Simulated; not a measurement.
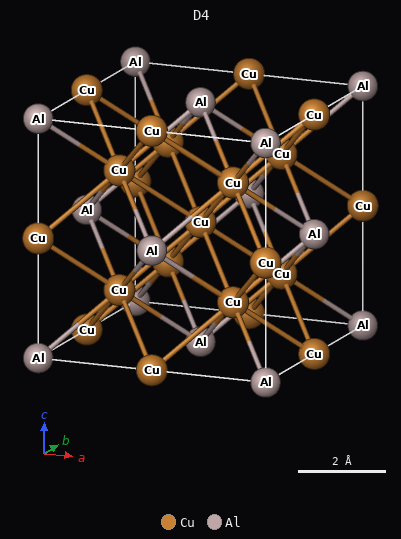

Crystalline AlCu₃ (set up in Fm-3m), relaxed (cell and atoms) with several dispersion corrections. The picture shows the result with D4. The picture is a ball-and-stick view of the conventional cell (4 times the calculation's cell), seen slightly off an axis. Lengths and directions refer to the drawn axes.

Computed with an electronic-structure code: PBEsol, built-in PAW. Settings: plane-wave cutoff 420 eV; k-point mesh 8 × 8 × 8; occupations fermi-dirac; smearing width 0.05 eV; no spin polarisation; cell and atoms relaxed; force threshold 0.01 eV/Å.

```json
{"dispersion correction": "none", "volume (Å³/atom)": "?", "a (Å)": "?"}
{"dispersion correction": "D4", "volume (Å³/atom)": "11.703", "a (Å)": "5.721"}
{"dispersion correction": "D3(BJ)-ATM", "volume (Å³/atom)": "11.603", "a (Å)": "5.705"}
{"dispersion correction": "D3(BJ)", "volume (Å³/atom)": "11.477", "a (Å)": "5.684"}
```

Estimate the missing row from the others, and compare with the calculation.

With none the volume is the largest of the series, above D4 (11.703). The calculation gives 11.983 Å³/atom (a = 5.766 Å). In order of volume: D3(BJ) < D3(BJ)-ATM < D4 < none; the spread is 4.4 %.

Whether another phase lies lower wasn't checked.

Cost: 4 timed runs behind this (inputs of 4 atoms) took 5.8 to 8.7 s of wall time each, on 2 threads of Arm Neoverse V2. Among them: PBEsol cell relaxation, 5.8 s; PBEsol+D3(BJ) cell relaxation, 7.2 s; PBEsol+D4 cell relaxation, 8.2 s. Each time covers all that its run computed. The hosts were shared with other jobs. The program was a development build.
